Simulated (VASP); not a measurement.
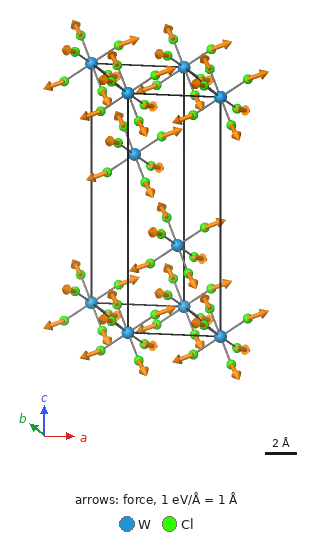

Starting geometry of solid WCl$_{6}$ (set up in R-3) with the computed forces as orange arrows. The picture is a ball-and-stick view of the conventional cell (3 times the calculation's cell), seen from a free direction. Lengths and directions refer to the drawn axes.

The run lets cell and atoms move.

All numbers below come from VASP, Kohn-Sham DFT of a periodic cell, PBE with MBD, VASP PAW PBE potentials, recommended.

Input
```
PREC = Accurate
ENCUT = 600
EDIFF = 1E-6
ISMEAR = -1
SIGMA = 0.05
LREAL = False
LASPH = True
NELM = 60
ALGO = Normal
ISIF = 3
LWAVE = False
LCHARG = False
GGA = PE
IVDW = 202
IBRION = 2
NSW = 60
EDIFFG = -0.005
```

Launched with:
```bash
cat potpaw_PBE.64/W_sv/POTCAR potpaw_PBE.64/Cl/POTCAR > POTCAR
mpirun -np 1 vasp_std > vasp.out
```

Is this structure relaxed? If not, where do the atoms go?

It isn't relaxed: the largest force vector, on Cl atoms, is 1.54 eV/Å. The final displacements follow the starting forces only in part (cosine between the two patterns 0.49). The energy falls by 0.344 eV per cell of the calculation in 32 geometry steps. Largest force component: 1.4 eV/Å at the start, 0.0045 eV/Å at the end. Pressure: 6.27 GPa at the start and 0.01 GPa at the end. The largest moves relative to the cell, 0.062 Å, are those of Cl atoms. W stays in place. Cell: a = b 6.088 → 6.209 Å (+2.0 %), c 16.680 → 17.041 Å (+2.2 %). Volume +6.3 %. Among the contacts that change: Cl–W 2.237 → 2.302 Å. The space group stays R-3 (No. 148). At step 1 the optimiser overshot: the energy rose above the start, and later steps came back.

Run time: the VASP run behind this (7 atoms in its input) needed 30 min on one MPI rank of Intel Xeon 6975P-C (Granite Rapids). The host was shared with other jobs.
